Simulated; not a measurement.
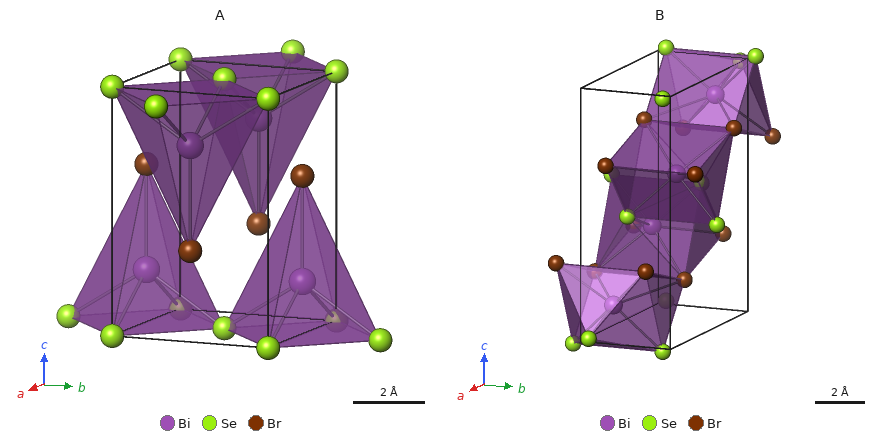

Two structures of BiSeBr, each relaxed to rest (conventional cells in solid outline, small ones repeated, not to one scale). Method: DFT, PBEsol, plane waves, PAW, without spin polarisation.

What are the two structures?

Answer. A: PbFCl type, P4/nmm. B: 12 atoms a cell on a primitive orthorhombic lattice, Pnma.

Which form lies lower?

Answer. B is lower, by 112 meV/atom at this level of theory (energies at zero smearing). Volumes: A 28.5, B 29.4 Å³/atom.

One or both may be structure types tried for this composition rather than known phases.

Run times: of two timed runs behind this (PBEsol relaxation), the shorter needed 88 s of wall time and the longer 3.8 min, on 2 to 4 threads of Arm Neoverse V1 or Intel Xeon at 2.5 GHz (Skylake/Cascade Lake). Shared hosts; development build.
